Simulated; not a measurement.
System: substitution (removed Zn, added V) in ZnS.

Starting cell:
```xyz
6
Lattice="1.9231 1.1103 9.4493 -1.9231 1.1103 9.4493 0.0000 -2.2206 9.4493" Properties=species:S:1:pos:R:3 pbc="T T T"
Zn    0.0000    0.0000    0.0000
Zn    0.0000    0.0000    6.3017
Zn    0.0000    0.0000   12.6006
S     0.0000    0.0000    2.3623
S     0.0000    0.0000   14.9649
S     0.0000    0.0000    8.6574
```

Computed with an electronic-structure code: charge states of a point defect in a periodic supercell, each relaxed, energies over the elements' standard states with the Fermi level at the host's valence band top, point-charge and potential alignment terms added, no band filling term, levels over that top; plane waves with PAW datasets; energies extrapolated to zero smearing. Level: PBE, allowed.

- host atoms in supercell: 42
- wave cutoff: 420 eV
- k mesh: 2×2×2
- occupations: Gaussian
- smearing width: 0.01 eV
- k shift: (0, 0, 0) (mesh steps)
- start displacement: 0 Å
- defect kind: substitution
- removed element: Zn
- added element: V
- defect place: (1, 1, 1) (fraction of the host cell vector)
- host gap: 2.057 eV
- static dielectric xx yy zz: (9.14, 9.14, 9.55)

Predict the formation energy of each charge state against the Fermi level.

The stable charge changes at 1.52 eV (+1/0) above the valence band top. Of the charges run, the lowest is +1 at the valence band top, +1 at mid-gap and 0 at the conduction band bottom, 2.06 eV higher. With the Fermi level at mid-gap the formation energy is 0.8 eV against the elements' standard states.

```
charge  formation energy with the Fermi level at the valence band top (eV)
    +1                                                               -0.19
     0                                                                1.33
    -1                                                                3.88
```

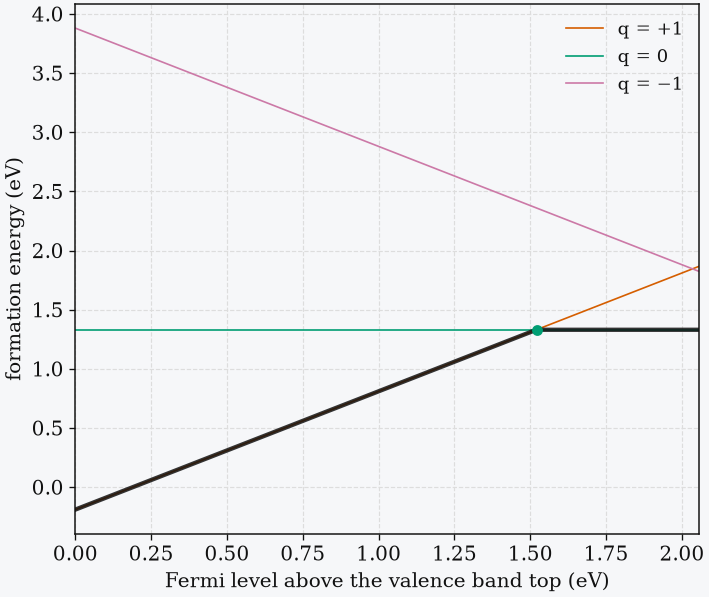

The thick line follows the lowest charge state; the axis spans the host's computed gap.

Note: a crossing between the sampled k points may be missed; another magnetic order may lie lower; charged cell in a neutralising background; coarse k mesh; fractional moment from partly filled bands; narrow smearing for a metal; small supercell; symmetry that the supercell leaves at the site kept.

Wall times with 42 atoms in the input: PBE single point, 11 s on 4 threads of Intel Xeon 6975P-C (Granite Rapids); PBE relaxation (3 runs), 3.8 to 5.7 min each on 4 threads of Arm Neoverse V1. Launch command: `dft run input.yaml --threads 4 --pin off --max-ram 6144MiB --backend cpu --events-out ev --progress --plain --runs-dir out`. Each time covers all that its run computed. The machines were shared, so the times are rough. The program was a development build.
